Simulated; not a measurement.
Read the following structure.

```
Mo Se
1.0
     5.66737    0.00000    0.00000
     1.88912    6.56524    0.00000
     0.00000    0.00000   24.81618
Mo Se
7 14
Cartesian
  4.7228 0.0032 7.5000
  1.8891 0.0032 9.1360
  4.7228 0.0032 10.7721
  1.8891 0.0032 12.4081
  4.7228 0.0032 14.0441
  1.8891 0.0032 15.6801
  4.7228 0.0032 17.3162
  2.8337 4.9050 7.5000
  0.9446 1.6655 7.5000
  5.6674 4.9050 9.1360
  3.7782 1.6655 9.1360
  2.8337 4.9050 10.7721
  0.9446 1.6655 10.7721
  5.6674 4.9050 12.4081
  3.7782 1.6655 12.4081
  2.8337 4.9050 14.0441
  0.9446 1.6655 14.0441
  5.6674 4.9050 15.6801
  3.7782 1.6655 15.6801
  2.8337 4.9050 17.3162
  0.9446 1.6655 17.3162
```

**Characterise the structure given above.**

Formula: MoSe2. Content of the cell: 7 Mo, 14 Se (Z = 7). By contacts within bonding range, the coordination numbers are Mo 4 to 6 (mean 5.4) and Se 2 to 3 (mean 2.7). Some metal-metal contacts may not be counted. The bonds build MoSe2 chains along [100].

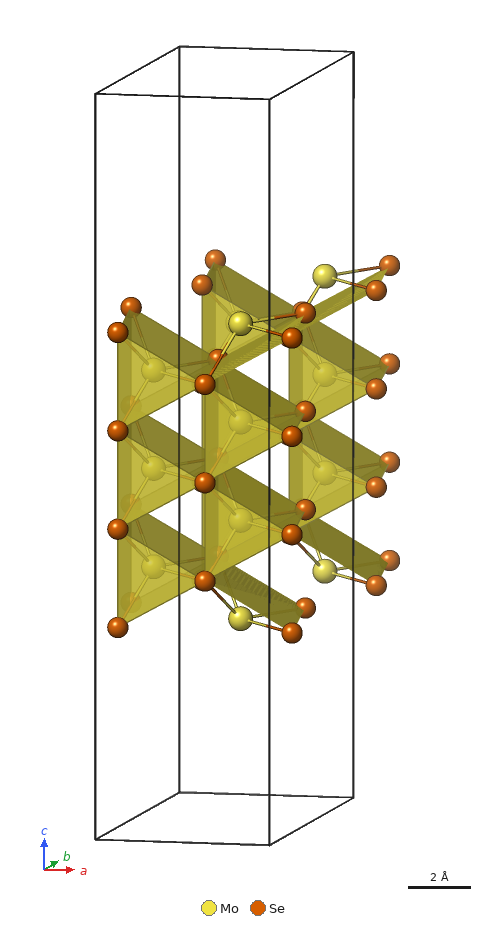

Drawn in the polyhedral manner and seen slightly off an axis. Lines trace the edges of the simulation cell. Some atoms of the next cells are drawn as well.

Its origin is a structure based on an entry of the Crystallography Open Database, from which, or from its relaxed cell, a slab was cut. Earlier steps of the study, as a rule a relaxation of our own, may have changed the cell and positions, so they can lie some per cent off the listed ones. It went into a calculation with the program.

At this level of theory the run's own cell isn't at rest (force components up to 1.9 eV/Å), so its distances can differ from those at equilibrium, the more so the softer the solid.

The PBEsol single point behind this (21 atoms in its input) took 93 s of wall time on 4 threads of Arm Neoverse V2, with a peak memory of 3.9 GiB. Command: `dft run input.yaml --threads 4 --pin off --max-ram 10240MiB --backend cpu --events-out ev --progress --plain --runs-dir out`. The host was shared, so the time is rough. The program was a development build.
